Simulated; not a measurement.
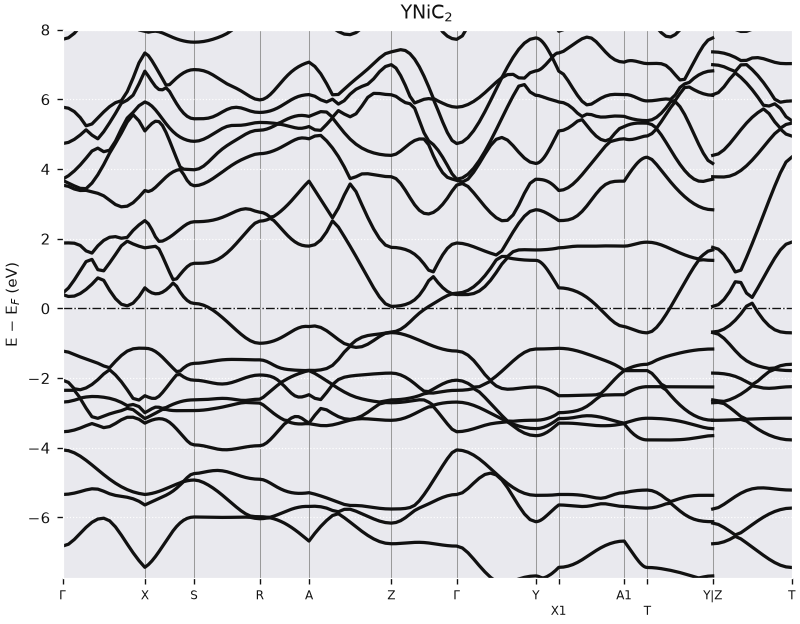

Band structure of YNiC₂, space group Amm2, 4 atoms in the primitive cell (a = 3.61 Å, b = 3.74 Å, c = 3.74 Å, α = 73.72°, β = 90.00°, γ = 90.00°). Method: PBEsol, built-in PAW, collinear spin, ferromagnetic start that ends with little or no moment, no spin-orbit coupling, 7×8×8 k mesh, 420 eV cutoff, Fermi-Dirac smearing of 0.05 eV. Energies are counted from the Fermi level.

A metal: bands cross the Fermi level along this path. At S the nearest levels lie 1.58 eV below and 0.14 eV above the Fermi level.

The PAW data sets were made with another functional. The cell is at −4 GPa in this functional. The cell is a database's computed one. Bands are joined in order of energy, so crossings between the computed points show as kinks or gaps. In reduced coordinates of the cell that was run, X is (0, 0.391, −0.391), S is (0, 0, −0.5), R is (−0.5, 0, −0.5), A is (−0.5, 0.391, −0.391), Z is (−0.5, 0, 0), Y is (0, −0.5, −0.5), X1 is (0, −0.391, −0.609), A1 is (−0.5, −0.391, −0.609) and T is (−0.5, −0.5, −0.5).

Cost: the PBEsol band structure behind this (4 atoms in its input) took 40 s of wall time on 2 threads of Arm Neoverse V2, with a peak memory of 0.5 GiB. The command was `dft run input.yaml --threads 2 --pin off --max-ram 5632MiB --backend cpu --events-out ev --progress --plain --runs-dir out`. The host was shared with other jobs. The program was a development build.
